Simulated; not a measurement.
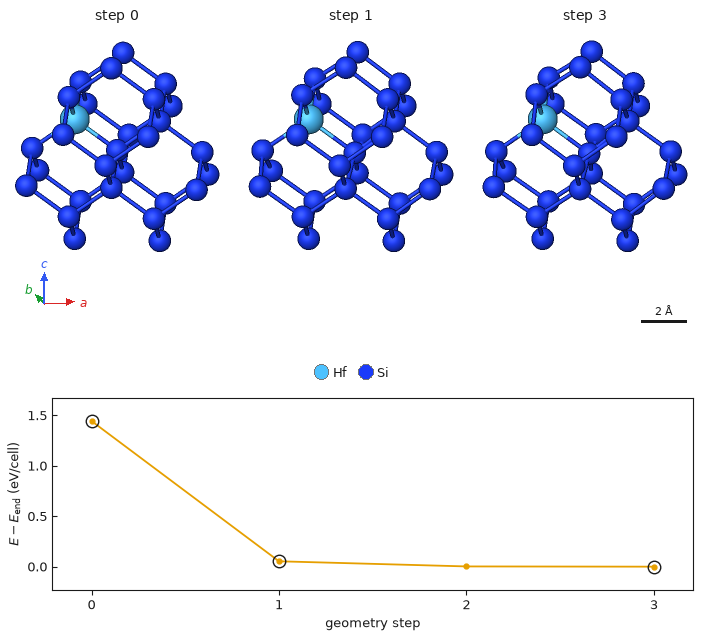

Frames of a relaxation of a defect cell of composition HfSi₃₉, marked on the history of the run. A ball-and-stick model of the atoms within 5.0 Å of the atom that moves most (axes of the conventional cell (2 times the calculation's cell) (origin shifted)), seen slightly off an axis. Lengths and directions refer to the drawn axes.

Case: Hf on a Si site (b), charge +0, atoms relaxed at the host's cell.

Method: DFT PBE, scalar-relativistic, plane waves, PAW. Settings: plane-wave cutoff 420 eV; k-point mesh 3 × 3 × 3; occupations gaussian; smearing width 0.01 eV; no spin polarisation; atoms relaxed in a fixed cell; force threshold 0.025 eV/Å; at most 45 steps.

What happens along the run?

Over 3 geometry steps the energy falls by 1.444 eV per cell of the calculation. Largest force component: 2 eV/Å at the start, 0.0086 eV/Å at the end. The largest moves, 0.23 Å, are those of Si atoms. Hf stays in place. The lattice vectors keep their values. Near-neighbour distances that change, for instance: Hf–Si 2.369 → 2.597 Å, Si–Si 2.369 → 2.342 Å, Si–Si 2.369 → 2.362 Å. Among the angles between lasting bonds that change: Hf–Si–Si 109.5° → 103.6°, Si–Si–Si 109.5° → 103.7°, Si–Si–Si 109.5° → 104.7°. Cost: 3.6 min on 4 threads of Arm Neoverse N1, on a shared host, peak memory 2.4 GiB. From step 0 to 1: Si atoms move most (0.20 Å), energy −1.391 eV per cell of the calculation. From step 1 to 3: Si atoms move most (0.04 Å), energy −53.4 meV per cell of the calculation.
